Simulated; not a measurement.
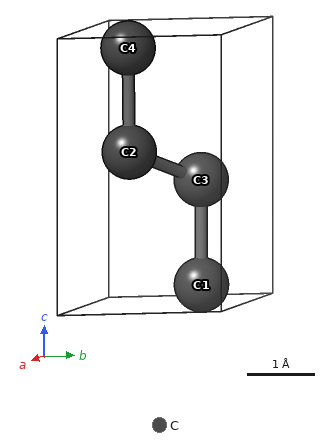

**Figure 1.** The structure (ball-and-stick view of the cell of the calculation, seen slightly off an axis; atoms are numbered from 1 in the order of the input).

## C: a changed input and its effect

System: C (P1, 4 atoms in the cell).
Method of run 1: DFT PBE, scalar-relativistic, plane waves, PAW, no spin polarisation.

The structure derives from an entry of the Crystallography Open Database. Text and figures count atoms from 1; the logs count them from 0 in places.

## The input, run 1
```yaml
crystal:
  lattice:
    - [2.5115635517, 0.0, 0.0]
    - [-1.2557817758, 2.175077839, 0.0]
    - [0.0, 0.0, 4.1803567994]
  atoms:
    - { symbol: C, position: [0.3461302049, 0.6742125283, 0.058946446] }
    - { symbol: C, position: [0.6533804108, 0.3301986224, 0.5634918924] }
    - { symbol: C, position: [0.3320040682, 0.6682092989, 0.4372617206] }
    - { symbol: C, position: [0.6684853161, 0.3273795505, 0.940299941] }
basis:
  ecutwfc: 420
kpoints:
  mp_grid: { grid: [12, 12, 6] }
hamiltonian:
  xc: pbe
scf:
  occupations: { method: gaussian, width: 0.05 }
output:
  forces: true
  stress: true
  eigenvalues: true
```

Launched with:
```bash
dft run input.yaml --threads 1 --pin off --max-ram 2560MiB --backend cpu --events-out ev --progress --plain --runs-dir out
```

Hardware: 1 thread of Intel Xeon @ 2.50GHz (Skylake/Cascade Lake), 189 GiB of memory available, shared host.

## Output, shortened to warnings, some set-up lines, iterations and results (run 1)
```
Basis set: ecut = 420 eV, 427 PW (Γ), exchange–correlation on 36×36×60 points (8 copies of the dense FFT grid, shifted against one another)
Symmetry: 1 space group operations
k-points: 436 of 864 (time reversal used)
Initial density: superposition of atomic densities (neutral atoms: chi_scale 0, normalization atom), corrected by the library's trained network
[...]
SCF iter   1: F=—  HF=-1003.084662 eV  |F-HF|=—  |Δ(HF+E_count)|=         —  Δρ=3.65e-3  dr2=1.42e-3  ethr=1.77e-3  ⟨swp⟩=5.9  Hψ=30979  notcnv=0
SCF iter   2: F=—  HF=-1003.084373 eV  |F-HF|=—  |Δ(HF+E_count)|=   2.89e-4  Δρ=1.62e-3  dr2=2.18e-4  ethr=8.88e-6  ⟨swp⟩=2.0  Hψ=10730  notcnv=0
SCF iter   3: F=—  HF=-1003.084452 eV  |F-HF|=—  |Δ(HF+E_count)|=   7.96e-5  Δρ=2.96e-4  dr2=1.28e-5  ethr=1.36e-6  ⟨swp⟩=2.7  Hψ=8828  notcnv=0
SCF iter   4: F=—  HF=-1003.084449 eV  |F-HF|=—  |Δ(HF+E_count)|=   3.55e-6  Δρ=1.12e-4  dr2=1.26e-6  ethr=8.00e-8  ⟨swp⟩=2.0  Hψ=7446  notcnv=0
SCF iter   5: F=-1003.084449 eV  HF=-1003.084449 eV  |F-HF|=2.35e-8  |Δ(HF+E_count)|=   4.69e-7  Δρ=2.31e-5  dr2=9.20e-8  ethr=7.89e-9  ⟨swp⟩=2.4  Hψ=7977  notcnv=0
SCF iter   6: F=-1003.084449 eV  HF=-1003.084449 eV  |F-HF|=3.20e-9  |Δ(HF+E_count)|=   1.76e-8  Δρ=5.80e-6  dr2=8.09e-9  ethr=5.75e-10  ⟨swp⟩=2.5  Hψ=19023  notcnv=0
SCF 1 converged in 6 iterations: F = -1003.084449 eV  dr2 = 8.09e-9
SCF converged after 6 iterations
Free energy (F): -1003.084449 eV
Harris-Foulkes:  -1003.084449 eV  (|F-HF|=3.20e-9)
Internal energy: -1003.084449 eV  (E = F + TS)
E sigma→0 (E₀):  -1003.084449 eV
Fermi energy:    15.337877 eV
--- Per-component energies (eV) ---
  E_band       = 68.122286
  E_kinetic    = 368.327342
  E_local      = -247.962390  (includes V_loc(G=0)·N_el)
  E_nonlocal   = 106.612925
  E_hartree    = 54.694081
  E_xc         = -194.694426
  E_vxc        = -241.694180  (∫ρ·V_xc dr)
  E_paw        = -396.806510  (= ΣΔE_a)
  E_vpaw       = -26.549113  (= ΣTr[D̂ρ^β])
  E_aug_tail   = 0.000034  (compensation charges beyond the density's cutoff)
  E_ewald      = -693.255504
  E_smearing   = -0.000000  (= −TS)
  E_closure    = -0.000000  (closes the sum)
  Σ components = -1003.084449   (vs F -1003.084449, Δ=0.00e0)
--- Forces (eV/Å), atoms counted from 1 ---
  atom   1  C     -0.48955768    -1.07204965     1.07385633
  atom   2  C      0.97368632     0.24991577    -0.14603201
  atom   3  C     -0.55215192    -0.21016728     0.00324763
  atom   4  C      0.06802149     1.03229736    -0.93107622
  max |Σ_I F_I| component: 4.27e-6 eV/Å
--- Stress (GPa, compression-positive) ---
       -0.409245      -0.717342       0.350629
       -0.717342       1.861988      -0.722959
        0.350628      -0.722959       0.349803
  P = ⅓ Tr σ = 0.6008 GPa (6.008 kbar)
```

The input of run 2 differs as follows (lines with − go, lines with + come):
```diff
-  mp_grid: { grid: [12, 12, 6] }
+  mp_grid: { grid: [12, 12, 6], shift: [0.5, 0.5, 0.5] }
+  algorithm: direct_min
```

What does this change do to the results?

The energy doesn't change within 0.01 meV per atom. The gap on the mesh goes from 3.28 to 3.79 eV. The irreducible k-points go from 436 to 432. On the same kind of shared host run 2 took about 1.9 times as long.

## Output, shortened to warnings, some set-up lines, iterations and results (run 2)
```
Basis set: ecut = 420 eV, 427 PW (Γ), exchange–correlation on 36×36×60 points (8 copies of the dense FFT grid, shifted against one another)
Symmetry: 1 space group operations
k-points: 432 of 864 (time reversal used)
Initial density: superposition of atomic densities (neutral atoms: chi_scale 0, normalization atom), corrected by the library's trained network
[...]
SCF iter   1: F=—  HF=-1003.084430 eV  |F-HF|=—  |Δ(HF+E_count)|=         —  Δρ=3.64e-3  dr2=1.42e-3  ethr=1.77e-3  ⟨swp⟩=7.4  Hψ=25529  notcnv=0
SCF iter   2: F=—  HF=-1003.084490 eV  |F-HF|=—  |Δ(HF+E_count)|=   6.04e-5  Δρ=6.50e-4  dr2=7.13e-5  ethr=4.44e-7  ⟨swp⟩=2.1  Hψ=22030  notcnv=0  defer=26
SCF iter   3: F=—  HF=-1003.084456 eV  |F-HF|=—  |Δ(HF+E_count)|=   3.48e-5  Δρ=6.76e-5  dr2=1.06e-6  ethr=4.44e-7  ⟨swp⟩=2.0  Hψ=8688  notcnv=0  defer=4
SCF iter   4: F=-1003.084455 eV  HF=-1003.084455 eV  |F-HF|=1.64e-8  |Δ(HF+E_count)|=   3.88e-7  Δρ=8.45e-6  dr2=1.98e-8  ethr=6.65e-9  ⟨swp⟩=2.8  Hψ=9480  notcnv=0  defer=2
SCF 1 converged in 4 iterations: F = -1003.084455 eV  dr2 = 1.98e-8
  Residual-converged pass: ⟨swp⟩=3.8  Hψ=12683  notcnv=0  max |occ|·‖R‖ = 6.7e-6 eV (tolerance 6.7e-6 eV)  dr2=2.35e-8  dr2_onsite=3.52e-10  max |Δocc| = 0.0e0
SCF converged after 4 iterations
Stability not checked: this state was not tested for a lower state beside it, because a direct minimisation reached the state, and no test of it is asked (direct_minimisation; see scf.lower_state_search)
Free energy (F): -1003.084455 eV
Harris-Foulkes:  -1003.084455 eV  (|F-HF|=1.64e-8)
Internal energy: -1003.084455 eV  (E = F + TS)
E sigma→0 (E₀):  -1003.084455 eV
Fermi energy:    15.383163 eV
--- Per-component energies (eV) ---
  E_band       = 68.122697
  E_kinetic    = 368.327213
  E_local      = -247.961721  (includes V_loc(G=0)·N_el)
  E_nonlocal   = 106.612505
  E_hartree    = 54.693841
  E_xc         = -194.694456
  E_vxc        = -241.694223  (∫ρ·V_xc dr)
  E_paw        = -396.806367  (= ΣΔE_a)
  E_vpaw       = -26.548934  (= ΣTr[D̂ρ^β])
  E_aug_tail   = 0.000034  (compensation charges beyond the density's cutoff)
  E_ewald      = -693.255504
  E_smearing   = -0.000000  (= −TS)
  E_closure    = -0.000000  (closes the sum)
  Σ components = -1003.084455   (vs F -1003.084455, Δ=0.00e0)
--- Forces (eV/Å), atoms counted from 1 ---
  atom   1  C     -0.48956335    -1.07205442     1.07343482
  atom   2  C      0.97369321     0.24989272    -0.14623047
  atom   3  C     -0.55215269    -0.21015129     0.00358693
  atom   4  C      0.06802052     1.03231182    -0.93079951
  max |Σ_I F_I| component: 8.22e-6 eV/Å
--- Stress (GPa, compression-positive) ---
       -0.408219      -0.719151       0.350609
       -0.719151       1.861738      -0.723108
        0.350609      -0.723108       0.349778
  P = ⅓ Tr σ = 0.6011 GPa (6.011 kbar)
```

## The two runs side by side

| quantity | run 1 | run 2 |
| --- | --- | --- |
| outcome | converged | converged |
| free energy per atom (eV) | −250.7711 | −250.7711 |
| gap on the mesh (eV) | 3.28 | 3.79 |
| pressure (GPa) | 0.60 | 0.60 |
| largest force (eV/Å) | 1.594 | 1.594 |
| SCF iterations | 6 | – |
| irreducible k-points | 436 | 432 |
| plane waves at Γ | 427 | 427 |
| wall time (shared host) | 24 s | 47 s |
